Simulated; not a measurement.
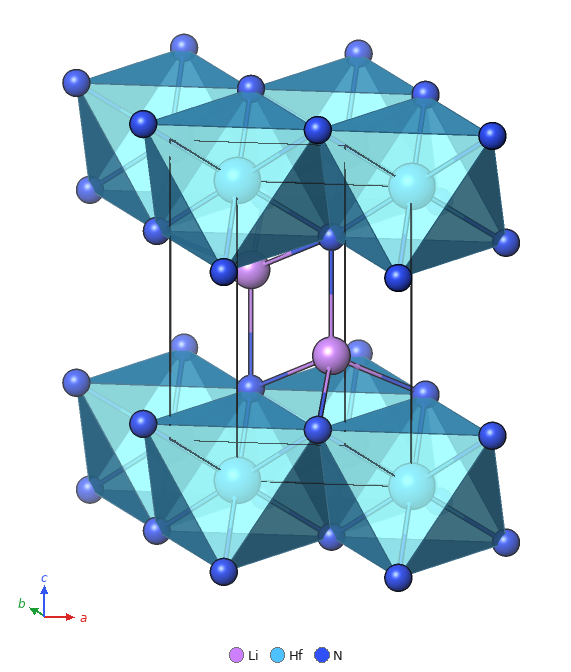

View slightly off an axis, drawn as a polyhedral model. One simulation cell is outlined, and atoms on its boundary appear in each equivalent place. Some neighbours outside the box are added.

This input was run:
```yaml
crystal:
  lattice:
    - [3.2371209533, 0.0, 0.0]
    - [-1.6185604767, 2.8034289807, 0.0]
    - [0.0, 0.0, 5.694774939]
  atoms:
    - { symbol: Li, position: [0.6666666667, 0.3333333333, 0.38278857] }
    - { symbol: Li, position: [0.3333333333, 0.6666666667, 0.61721143] }
    - { symbol: Hf, position: [0.0, 0.0, 0.0] }
    - { symbol: "N", position: [0.6666666667, 0.3333333333, 0.77938486] }
    - { symbol: "N", position: [0.3333333333, 0.6666666667, 0.22061514] }
basis:
  ecutwfc: 420
kpoints:
  mp_grid: { grid: [9, 9, 6] }
hamiltonian:
  xc: pbe
scf:
  occupations: { method: gaussian, width: 0.05 }
output:
  forces: true
  stress: true
  eigenvalues: true
```

Computational set-up: unnamed code, DFT PBE, scalar-relativistic, plane waves, PAW, 420 eV cutoff, 9×9×6 k-mesh, Gaussian smearing of 0.05 eV, no spin polarisation.

### Metal or not?

A semiconductor at this level, with a gap of 1.64 eV on the k-mesh (the true edges may lie between mesh points, so the gap can be somewhat smaller).

### Which way would the volume go on relaxing?

The computed pressure is -3.2 GPa (stretched: it would shrink). The stress isn't hydrostatic: its largest component is 9.8 GPa in size.

The structure was taken from a structure listed in the Materials Project. The cell was then strained or its atoms displaced on purpose. A calculation with the program used it as input.

The PBE single point behind this (5 atoms in its input) took 4.2 s on one thread (processor not recorded). The program was a development build.
